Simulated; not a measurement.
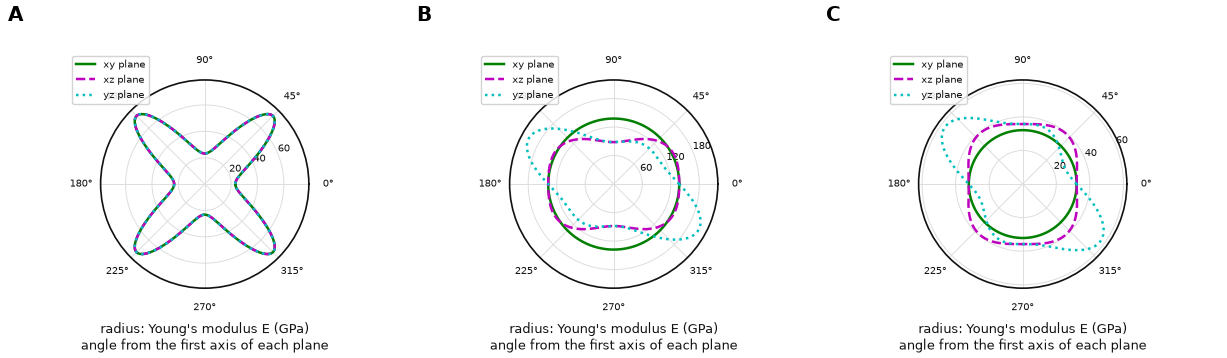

Each panel shows the Young's modulus as a function of direction in the xy, xz and yz planes for one of these solids: HgTe, P3_121 (No. 152), 29.9 Å³/atom, ions relaxed; InP₃, R-3m (No. 166), 19.6 Å³/atom, ions clamped; SiC₂N₄, Pn-3m (No. 224), 21.2 Å³/atom, ions clamped.

Computed with an electronic-structure code: elastic stress-strain coefficients at zero temperature from small strains of the given cell, Voigt order xx yy zz yz xz xy, Cartesian axes of the cell vectors; plane waves with PAW datasets, Γ-centred k mesh. Level: PBEsol, no spin polarisation.

Match the panels to the solids.

Answer. A is SiC₂N₄ (E along x, y, z: 23.2, 23.2, 23.2 GPa); B is InP₃ (E along x, y, z: 138, 138, 88.2 GPa); C is HgTe (E along x, y, z: 32.1, 32.1, 35.8 GPa).

For HgTe, limits of the calculation: a crossing between the sampled k points may be missed.

For InP₃, limits of the calculation: metal sensitive to the k mesh.

Timing: 3 timed runs behind this (PBEsol elastic-constant; inputs of 6 to 14 atoms) needed 38 s to 22 min of wall time each, on 4 threads of Arm Neoverse N1 or Intel Xeon Platinum 8375C (Ice Lake). The hosts were shared with other jobs. The program was a development build.
